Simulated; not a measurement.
**SrHfO₃: density, localisation and related maps**

```cif
data_structure
_symmetry_space_group_name_H-M 'P 1'
_symmetry_Int_Tables_number 1
_cell_length_a 4.0963
_cell_length_b 4.0963
_cell_length_c 4.0983
_cell_angle_alpha 90.000
_cell_angle_beta 90.000
_cell_angle_gamma 90.000
_cell_volume 68.77
loop_
_atom_site_label
_atom_site_type_symbol
_atom_site_fract_x
_atom_site_fract_y
_atom_site_fract_z
_atom_site_occupancy
Sr1 Sr 0.50000 0.50000 0.50000 1
Hf1 Hf 0.00000 0.00000 0.99909 1
O1 O 0.50000 0.00000 0.99823 1
O2 O 0.00000 0.50000 0.99823 1
O3 O 0.00000 0.00000 0.49876 1
```

Space group P4mm; a structure from a database of computed crystals, not necessarily the ambient phase; started from the database structure prototype, which need not be the ambient phase; changed on purpose from its base cell (hydrostatic strain -0.5%); computed pressure about 7 GPa in this cell.

Computed with an electronic-structure code, DFT, PBE, plane waves, PAW.

The density is the valence pseudo-density of a PAW calculation; it isn't the true density close to the nuclei.

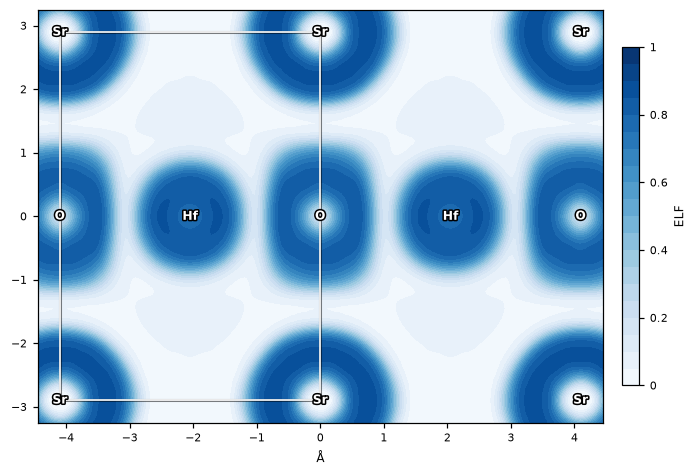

Figure 1. ELF on the (110) plane of the standardised cell.

Describe what can be read from this map.

The plane passes through Sr, Hf and O nuclei.
Hf–O (2.05 Å): the ELF peaks at about 0.85 in the valence shell of O, 0.6 Å from its nucleus, and drops to about 0.15 between the two atoms: no localised pair shows between them.
Sr–O (2.90 Å): the ELF is about 0.05 at the midpoint; an ionic contact with no shared pair.
The features right at Sr and Hf lie inside the PAW spheres, where the map follows smoothed inner orbitals and isn't to be read closely.

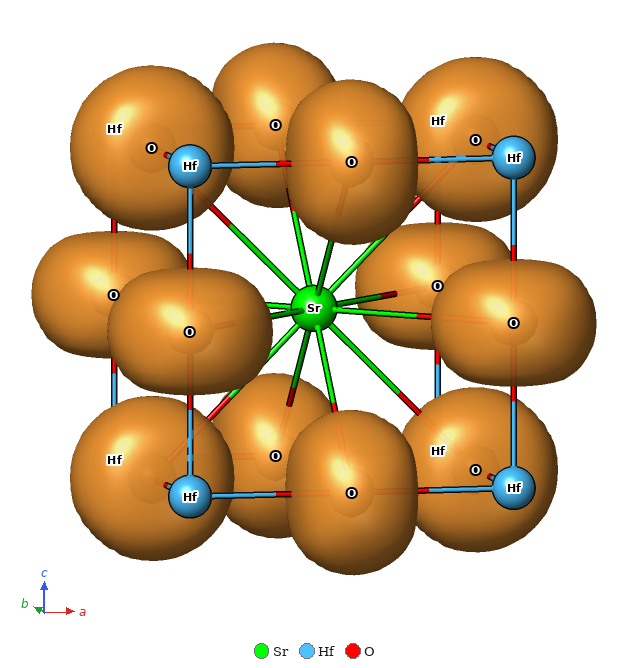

Figure 2. Isosurface of the ELF at 0.6 (orange), seen slightly off an axis. Only the valence region is drawn (cores and ρ < 0.01 e/Å³ removed). Sticks mark near contacts.

Where are the electrons localised?

The surface consists of three regions wrapped around O (the valence shell of each), counted in one cell of 5 atoms. Regions shared between cells count once. Along the contacts the grid gives the following. Sr–O (2.89 Å): the ELF is about 0.05 at the midpoint: an ionic contact with no shared pair.

Metal or insulator at this level of theory?

It is gapped, with a Kohn–Sham gap of 3.8 eV on the k-point mesh (the band edges may lie off the mesh, which would make the gap smaller).

The PBE single point behind this (5 atoms in its input) needed 4.8 s of wall time on 4 threads of AMD EPYC 7R43 (Zen 3), with a peak memory of 0.43 GiB. The command was `dft run input.yaml --threads 4 --pin off --max-ram 4608MiB --backend cpu --events-out ev --progress --plain --runs-dir out`. The host was shared, and the program was a development build.
